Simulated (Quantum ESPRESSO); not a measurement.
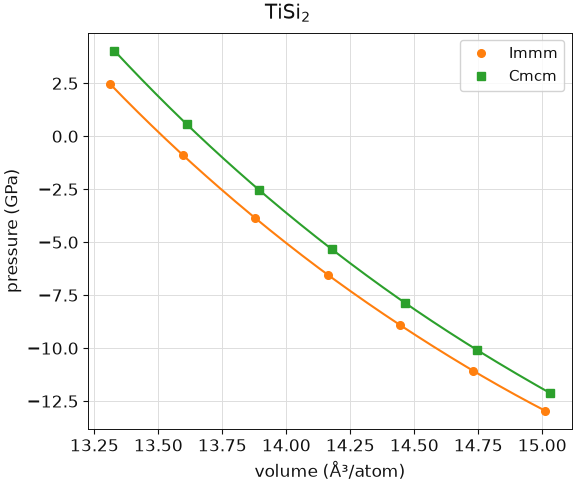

The figure shows the pressure against volume, with one curve for each structure, for TiSi₂.

Calculation (Quantum ESPRESSO 7.5): plane-wave DFT, no spin polarisation; energies at scaled volumes of the given cell, shape and fractions fixed, counted from the fit's minimum, third-order Birch-Murnaghan fit. Level: LDA.

- occupations: Fermi–Dirac
- smearing width: 0.05 eV
- potentials: GBRV 1.5 LDA
- wave cutoff: 612.3 eV
- density cutoff: 4898 eV

Settings that differ: Immm: k mesh 12×12×12; Cmcm: k mesh 8×8×8.

**Order the curves by fitted equilibrium volume, smallest first.**

Immm 13.519, Cmcm 13.661 Å³/atom.

**For Immm: read off the course of the pressure.**

It falls from 2.45 GPa at volume 13.31 Å³/atom to −12.96 GPa at 15.01 Å³/atom, and changes sign near 13.52 Å³/atom.

Caveats: the atomic fractions, and in a volume scan the shape, are frozen while scaling, which makes layered, chain and framework solids too stiff.

Of two timed runs behind this (LDA equation of state; inputs of 3 to 6 atoms), the shorter took 11 min of wall time and the longer 23 min, on 2 MPI ranks of Arm Neoverse V2 or Intel Xeon Platinum 8375C (Ice Lake). Launch command: `OMP_NUM_THREADS=1 mpirun -n 2 pw.x -nk 2 -in pw.in > pw.out`. The hosts were shared with other jobs.
